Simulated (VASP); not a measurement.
Run report: WC6O6, geometry relaxation (part 6 of 6)

Continued. System: WC6O6 (Pnma, 52 atoms in the cell). Method: Kohn-Sham DFT of a periodic cell, PBE with TS, VASP PAW PBE potentials, recommended (VASP 6.6.1); cutoff 600 eV, 3×3×4 k-mesh, fermi-dirac of 0.05 eV. The structure derives from a Materials Project entry. The run did not end well.

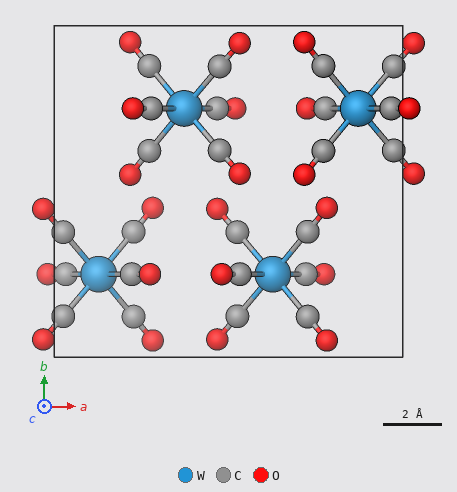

Figure 1. The starting structure (ball-and-stick view of the cell of the calculation, along the c axis).

Parts of OUTCAR, continued
```
     63      -8.4053      2.00000
     64      -8.3659      2.00000
     65      -7.1436      2.00000
     66      -6.9739      2.00000
     67      -6.9172      2.00000
     68      -6.8727      2.00000
     69      -6.6227      2.00000
     70      -6.5638      2.00000
     71      -6.5534      2.00000
     72      -6.5389      2.00000
     73      -6.5194      2.00000
     74      -6.4983      2.00000
     75      -6.4973      2.00000
     76      -6.4710      2.00000
     77      -6.4637      2.00000
     78      -6.4536      2.00000
     79      -6.3913      2.00000
     80      -6.3780      2.00000
     81      -6.3614      2.00000
     82      -6.3606      2.00000
     83      -6.2983      2.00000
     84      -6.2319      2.00000
     85      -6.2292      2.00000
     86      -6.1812      2.00000
     87      -6.1737      2.00000
     88      -6.1602      2.00000
     89      -6.1574      2.00000
     90      -6.1267      2.00000
     91      -6.0781      2.00000
     92      -6.0735      2.00000
     93      -6.0373      2.00000
     94      -6.0294      2.00000
     95      -6.0195      2.00000
     96      -5.9986      2.00000
     97      -5.9591      2.00000
     98      -5.9360      2.00000
     99      -5.9180      2.00000
    100      -5.9169      2.00000
    101      -5.8977      2.00000
    102      -5.8965      2.00000
    103      -5.8963      2.00000
    104      -5.8574      2.00000
    105      -5.8573      2.00000
    106      -5.8399      2.00000
    107      -5.8355      2.00000
    108      -5.7602      2.00000
    109      -5.7574      2.00000
    110      -5.7551      2.00000
    111      -5.7386      2.00000
    112      -5.7117      2.00000
    113      -5.7096      2.00000
    114      -5.6775      2.00000
    115      -5.6745      2.00000
    116      -5.6724      2.00000
    117      -5.6465      2.00000
    118      -5.6462      2.00000
    119      -5.6381      2.00000
    120      -5.6307      2.00000
    121      -5.6075      2.00000
    122      -5.5852      2.00000
    123      -5.5572      2.00000
    124      -5.5451      2.00000
    125      -4.6770      2.00000
    126      -4.6640      2.00000
    127      -4.6250      2.00000
    128      -4.6206      2.00000
    129      -4.6102      2.00000
    130      -4.5737      2.00000
    131      -4.5690      2.00000
    132      -4.5591      2.00000
    133      -4.5364      2.00000
    134      -4.5308      2.00000
    135      -4.5101      2.00000
    136      -4.4829      2.00000
    137      -0.9405      2.00000
    138      -0.9313      2.00000
    139      -0.9282      2.00000
    140      -0.9154      2.00000
    141      -0.8845      2.00000
    142      -0.8782      2.00000
    143      -0.8355      2.00000
    144      -0.8137      2.00000
    145      -0.8132      2.00000
    146      -0.7884      2.00000
    147      -0.7786      2.00000
    148      -0.7614      2.00000
    149       2.4767      0.00000
    150       2.4913      0.00000
    151       2.5411      0.00000
    152       2.5821      0.00000
    153       2.6044      0.00000
    154       2.6135      0.00000
    155       2.6879      0.00000
    156       2.7031      0.00000
    157       2.7301      0.00000
    158       2.7482      0.00000
    159       2.7913      0.00000
    160       2.8168      0.00000

 [... the levels of 6 k-points are left out ...]

 k-point    12 :       0.3333    0.3333    0.5000
  band No.  band energies     occupation
      1     -72.5660      2.00000
      2     -72.5660      2.00000
      3     -72.5660      2.00000
      4     -72.5660      2.00000
      5     -36.9744      2.00000
      6     -36.9744      2.00000
      7     -36.9744      2.00000
      8     -36.9744      2.00000
      9     -36.9682      2.00000
     10     -36.9682      2.00000
     11     -36.9682      2.00000
     12     -36.9682      2.00000
     13     -36.9652      2.00000
     14     -36.9652      2.00000
     15     -36.9652      2.00000
     16     -36.9652      2.00000
     17     -23.3428      2.00000
     18     -23.3428      2.00000
     19     -23.3409      2.00000
     20     -23.3409      2.00000
     21     -23.2850      2.00000
     22     -23.2850      2.00000
     23     -23.2837      2.00000
     24     -23.2837      2.00000
     25     -23.2790      2.00000
     26     -23.2790      2.00000
     27     -23.2735      2.00000
     28     -23.2735      2.00000
     29     -23.2385      2.00000
     30     -23.2385      2.00000
     31     -23.2311      2.00000
     32     -23.2311      2.00000
     33     -23.2065      2.00000
     34     -23.2065      2.00000
     35     -23.2052      2.00000
     36     -23.2052      2.00000
     37     -23.2013      2.00000
     38     -23.2013      2.00000
     39     -23.1996      2.00000
     40     -23.1996      2.00000
     41      -9.8199      2.00000
     42      -9.8199      2.00000
     43      -9.7854      2.00000
     44      -9.7854      2.00000
     45      -8.7586      2.00000
     46      -8.7586      2.00000
     47      -8.7542      2.00000
     48      -8.7542      2.00000
     49      -8.7442      2.00000
     50      -8.7442      2.00000
     51      -8.7187      2.00000
     52      -8.7187      2.00000
     53      -8.5656      2.00000
     54      -8.5656      2.00000
     55      -8.5487      2.00000
     56      -8.5487      2.00000
     57      -8.5144      2.00000
     58      -8.5144      2.00000
     59      -8.4779      2.00000
     60      -8.4779      2.00000
     61      -8.4154      2.00000
     62      -8.4154      2.00000
     63      -8.3654      2.00000
     64      -8.3654      2.00000
     65      -6.9946      2.00000
     66      -6.9946      2.00000
     67      -6.8958      2.00000
     68      -6.8958      2.00000
     69      -6.5912      2.00000
     70      -6.5912      2.00000
     71      -6.5503      2.00000
     72      -6.5503      2.00000
     73      -6.5043      2.00000
     74      -6.5043      2.00000
     75      -6.4384      2.00000
     76      -6.4384      2.00000
     77      -6.4098      2.00000
     78      -6.4098      2.00000
     79      -6.3983      2.00000
     80      -6.3983      2.00000
     81      -6.3285      2.00000
     82      -6.3285      2.00000
     83      -6.3042      2.00000
     84      -6.3042      2.00000
     85      -6.2386      2.00000
     86      -6.2386      2.00000
     87      -6.2022      2.00000
     88      -6.2022      2.00000
     89      -6.1411      2.00000
     90      -6.1411      2.00000
     91      -6.1244      2.00000
     92      -6.1244      2.00000
     93      -6.0711      2.00000
     94      -6.0711      2.00000
     95      -6.0240      2.00000
     96      -6.0240      2.00000
     97      -5.9830      2.00000
     98      -5.9830      2.00000
     99      -5.9694      2.00000
    100      -5.9694      2.00000
    101      -5.8607      2.00000
    102      -5.8607      2.00000
    103      -5.8279      2.00000
    104      -5.8279      2.00000
    105      -5.8082      2.00000
    106      -5.8082      2.00000
    107      -5.7929      2.00000
    108      -5.7929      2.00000
    109      -5.7566      2.00000
    110      -5.7566      2.00000
    111      -5.7400      2.00000
    112      -5.7400      2.00000
    113      -5.7146      2.00000
    114      -5.7146      2.00000
    115      -5.6767      2.00000
    116      -5.6767      2.00000
    117      -5.6429      2.00000
    118      -5.6429      2.00000
    119      -5.6218      2.00000
    120      -5.6218      2.00000
    121      -5.5860      2.00000
    122      -5.5860      2.00000
    123      -5.5679      2.00000
    124      -5.5679      2.00000
    125      -4.6447      2.00000
    126      -4.6447      2.00000
    127      -4.6261      2.00000
    128      -4.6261      2.00000
    129      -4.6087      2.00000
    130      -4.6087      2.00000
    131      -4.5842      2.00000
    132      -4.5842      2.00000
    133      -4.5116      2.00000
    134      -4.5116      2.00000
    135      -4.4967      2.00000
    136      -4.4967      2.00000
    137      -1.0043      2.00000
    138      -1.0043      2.00000
    139      -0.9632      2.00000
    140      -0.9632      2.00000
    141      -0.8972      2.00000
    142      -0.8972      2.00000
    143      -0.8879      2.00000
    144      -0.8879      2.00000
    145      -0.8040      2.00000
    146      -0.8040      2.00000
    147      -0.7672      2.00000
    148      -0.7672      2.00000
    149       2.5333      0.00000
    150       2.5333      0.00000
    151       2.5597      0.00000
    152       2.5597      0.00000
    153       2.6725      0.00000
    154       2.6725      0.00000
    155       2.7303      0.00000
    156       2.7303      0.00000
    157       2.8184      0.00000
    158       2.8184      0.00000
    159       2.8521      0.00000
    160       2.8521      0.00000
 [bands above 160 left out]

------------------------ aborting loop because EDIFF is reached ----------------------------------------

  Hirshfeld charges:
            ion         q(e)
   ------------------------------
      1     W        0.21376506
      2     W        0.21376506
      3     W        0.21376506
      4     W        0.21376506
      5     C        0.05517707
      6     C        0.05369841
      7     C        0.05517707
      8     C        0.05516382
      9     C        0.05516382
     10     C        0.05369841
     11     C        0.05486574
     12     C        0.05486574
     13     C        0.05486574
     14     C        0.05516382
     15     C        0.05369841
     16     C        0.05517707
     17     C        0.05517707
     18     C        0.05369841
     19     C        0.05517707
     20     C        0.05517707
     21     C        0.05486574
     22     C        0.05369841
     23     C        0.05517707
     24     C        0.05516382
     25     C        0.05369841
     26     C        0.05369841
     27     C        0.05369841
     28     C        0.05517707
     29     O       -0.09011047
     30     O       -0.08999970
     31     O       -0.09011047
     32     O       -0.09011047
     33     O       -0.08999970
     34     O       -0.08999970
     35     O       -0.09011047
     36     O       -0.09170503
     37     O       -0.09011047
     38     O       -0.09170503
     39     O       -0.08980996
     40     O       -0.08980996
     41     O       -0.08980996
     42     O       -0.08980996
     43     O       -0.09011047
     44     O       -0.09011047
     45     O       -0.08980996
     46     O       -0.08980996
     47     O       -0.08999970
     48     O       -0.08980996
     49     O       -0.09011047
     50     O       -0.09170503
     51     O       -0.08980996
     52     O       -0.09170503

  Tkatchenko/Scheffler method for vdW energy calculation

  Number of pair interactions contributing to vdW energy:  828792

  Edisp (eV):   -4.07770

  FORCE on cell =-STRESS in cart. coord.  units (eV):
  Direction    XX          YY          ZZ          XY          YZ          ZX
  --------------------------------------------------------------------------------------
  -------------------------------------------------------------------------------------
  Total       0.13649     0.00362    -0.06690     0.00000     0.00000     0.00000
  in kB       0.25103     0.00666    -0.12304     0.00000     0.00000     0.00000
  external pressure =        0.04 kB  Pullay stress =        0.00 kB

 VOLUME and BASIS-vectors are now :
 -----------------------------------------------------------------------------
  energy-cutoff  :      600.00
  volume of cell :      871.15
      direct lattice vectors                 reciprocal lattice vectors
    11.918665367  0.000000000  0.000000000     0.083902012  0.000000000  0.000000000
     0.000000000 11.350929483  0.000000000     0.000000000  0.088098512 -0.000000000
     0.000000000  0.000000000  6.439243210     0.000000000 -0.000000000  0.155297753

 POSITION                                       TOTAL-FORCE (eV/Angst)
 -----------------------------------------------------------------------------------
     10.40598      8.51320      6.03640        -0.087098     -0.000000     -0.037758
      1.51269      2.83773      0.40284         0.087098     -0.000000      0.037758
      4.44665      8.51320      3.62246        -0.087098     -0.000000      0.037758
      7.47202      2.83773      2.81678         0.087098     -0.000000     -0.037758
      2.71701      4.29915      6.04279        -0.067926     -0.049853      0.000367
      5.66589      7.06781      4.41750        -0.183833      0.238659     -0.146856
      8.67634      1.37631      3.61608        -0.067926      0.049853     -0.000367
      9.27018      8.51320      4.32837         0.227004     -0.000000      0.344022
      2.64849      2.83773      2.11087        -0.227004     -0.000000     -0.344022
      6.25278      4.28312      2.02175         0.183833     -0.238659      0.146856
      6.34925      2.83773      4.53285         0.000886     -0.000000     -0.029307
      0.38991      2.83773      5.12601         0.000886     -0.000000      0.029307
     11.52875      8.51320      1.31323        -0.000886     -0.000000     -0.029307
      8.60782      2.83773      1.10875        -0.227004     -0.000000      0.344022
      0.29345      4.28312      1.19788         0.183833     -0.238659     -0.146856
      2.71701      1.37631      6.04279        -0.067926      0.049853      0.000367
      9.20165      9.97462      0.39646         0.067926     -0.049853     -0.000367
     11.62522      7.06781      5.24137        -0.183833      0.238659      0.146856
      3.24232      7.05178      2.82316         0.067926      0.049853      0.000367
      9.20165      7.05178      0.39646         0.067926      0.049853     -0.000367
      5.56942      8.51320      1.90639        -0.000886     -0.000000      0.029307
     11.62522      9.95859      5.24137        -0.183833     -0.238659      0.146856
      8.67634      4.29915      3.61608        -0.067926     -0.049853     -0.000367
      3.31085      8.51320      5.33049         0.227004     -0.000000     -0.344022
      6.25278      1.39234      2.02175         0.183833      0.238659      0.146856
      0.29345      1.39234      1.19788         0.183833      0.238659     -0.146856
      5.66589      9.95859      4.41750        -0.183833     -0.238659     -0.146856
      3.24232      9.97462      2.82316         0.067926     -0.049853      0.000367
      6.36269     10.77013      4.85663         0.210561      0.246848      0.141042
      5.71645      2.83773      5.50448         0.003698     -0.000000      0.047148
      5.55598      0.58080      1.58261        -0.210561     -0.246848     -0.141042
     11.51531      5.09466      1.63701        -0.210561      0.246848      0.141042
      6.20222      8.51320      0.93476        -0.003698     -0.000000     -0.047148
      0.24289      8.51320      2.28486        -0.003698     -0.000000      0.047148
      6.36269      6.25627      4.85663         0.210561     -0.246848      0.141042
      8.62487      8.51320      3.36798        -0.224774     -0.000000     -0.340665
      0.40335      6.25627      4.80223         0.210561     -0.246848     -0.141042
      3.29380      2.83773      3.07126         0.224774     -0.000000      0.340665
      2.57955     10.80568      2.36382        -0.038302      0.039119     -0.005486
      3.37979      0.54525      5.58344         0.038302     -0.039119     -0.005486
      9.33912      0.54525      4.07542         0.038302     -0.039119      0.005486
      3.37979      5.13021      5.58344         0.038302      0.039119     -0.005486
      0.40335     10.77013      4.80223         0.210561      0.246848     -0.141042
      5.55598      5.09466      1.58261        -0.210561      0.246848     -0.141042
      8.53888      6.22072      0.85580        -0.038302     -0.039119      0.005486
      8.53888     10.80568      0.85580        -0.038302      0.039119      0.005486
     11.67578      2.83773      4.15438         0.003698     -0.000000     -0.047148
      9.33912      5.13021      4.07542         0.038302      0.039119      0.005486
     11.51531      0.58080      1.63701        -0.210561     -0.246848      0.141042
      2.66554      8.51320      6.29089        -0.224774     -0.000000      0.340665
      2.57955      6.22072      2.36382        -0.038302     -0.039119     -0.005486
      9.25313      2.83773      0.14836         0.224774     -0.000000     -0.340665
 -----------------------------------------------------------------------------------
    total drift:                               -0.000000      0.000000      0.000000

  FREE ENERGIE OF THE ION-ELECTRON SYSTEM (eV)
  ---------------------------------------------------
  free  energy   TOTEN  =      -432.5376300925 eV

  energy  without entropy=     -432.5376300924  energy(sigma->0) =     -432.53763009

--------------------------------------- Ionic step       25  -------------------------------------------

 number of electron     296.0000010 magnetization

 Free energy of the ion-electron system (eV)
  ---------------------------------------------------
  ext. energy  EPLUGINS =         0.00000000
  ---------------------------------------------------
  free energy    TOTEN  =      -428.45635022 eV

  energy without entropy =     -428.45635022  energy(sigma->0) =     -428.45635022

------------------------ aborting loop because hard stop was set ---------------------------------------
```

Outcome

```json
{"quantity": "outcome", "value": "stopped at the time limit"}
{"quantity": "space group (tolerance 0.01 Å)", "value": "Pnma (62)"}
{"quantity": "hardware", "value": "8 threads of Intel Xeon (Sapphire Rapids), 192 GiB of memory available, shared host"}
{"quantity": "wall time", "value": "3.1 h"}
```

Diagnosis

The run was cut off by its time limit, so the output is incomplete.
